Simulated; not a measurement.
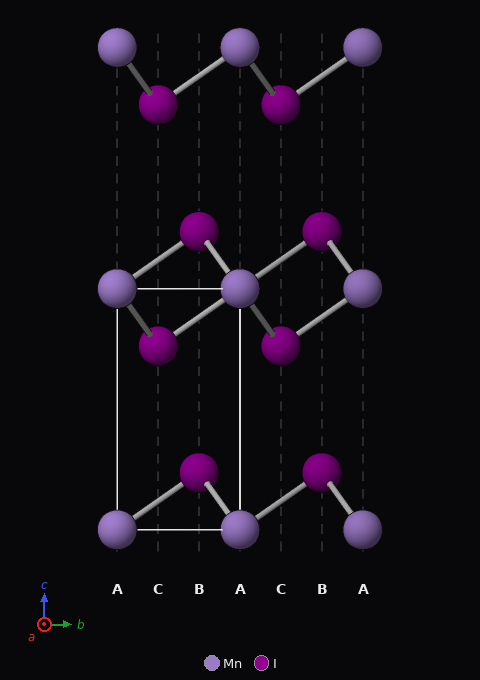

The picture looks along a close-packed row of the hexagonal mesh; c points upwards. The dashed lines mark the three columns A (0, 0), B (1/3, 2/3) and C (2/3, 1/3). The sequence starts with the first layer at or above the cell's origin.

The compound is MnI2, taken as the end point of a relaxation with DFT PBEsol, scalar-relativistic, plane waves, PAW.

List the layers of one repeat.

Answer. Mn(A) – I(B) – I(C) (three layers in 6.91 Å).

How are the I layers alone stacked?

Answer. I layers alone: BC, the hexagonal close-packed type.

Which positions between or in the I layers do the other atoms fill?

Answer. Mn: one octahedral site, counted in one hexagonal cell. One of the two gaps between I layers is empty, 3.63 Å wide.

What short polytype symbol fits?

Answer. Polytype symbol 1T, the symbol of a layered MX2 polytype (number of slabs in the repeat and lattice).

Heights of the layers:

| layer | atoms (column) | height (Å) | to next (Å) |
| --- | --- | --- | --- |
| 1 | Mn(A) | 0.00 | 1.64 |
| 2 | I(B) | 1.64 | 3.63 |
| 3 | I(C) | 5.27 | 1.64 |

Time and hardware: a run of the PBEsol cell relaxation behind this (3 atoms in its input) took 1.9 min of wall time on one thread (processor not recorded). The program was a development build.
